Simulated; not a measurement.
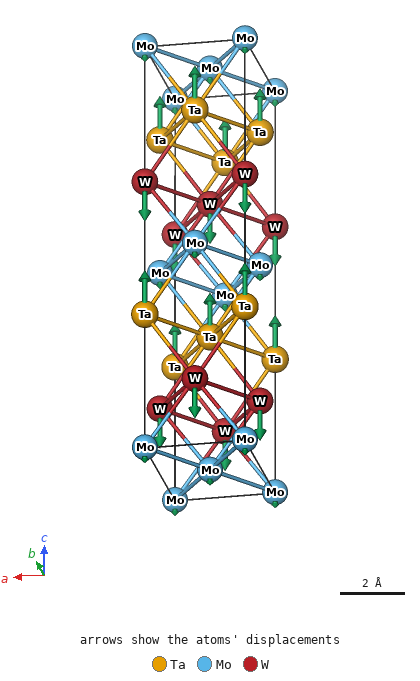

One vibrational mode of a crystal of TaMoW at the zone centre. Displacements are drawn as green arrows; their common scale and sign are arbitrary. Style: ball-and-stick. Shown: the conventional cell (4 times the calculation's cell), from a free direction. Lengths and directions refer to the drawn axes.

Method: DFT PBE, scalar-relativistic, plane waves, PAW. (plane-wave cutoff 420 eV; k-point mesh 18 × 18 × 18; occupations fermi dirac; smearing width 0.15 eV; no spin polarisation)

The frequencies depend somewhat on the k-mesh and the smearing.

Question: Give the symmetry, activity and frequency of this mode.

Answer: This is the A₁ mode at 21.5 meV, optical level 5 of 6, counted from below, infrared- and Raman-active by symmetry. The Ta sublattice moves against the W and Mo sublattices, along c; the kinetic energy is shared as Ta 55 %, W 44 %, Mo 1 %. In this calculation the crystal has no gap, so free carriers would screen its infrared response.

Cost: a run of the PBE phonon calculation behind this took 33 min of wall time on 4 threads of Arm Neoverse V2, with a peak memory of 7.7 GiB. The host was shared, so the time is rough. The program was a development build.
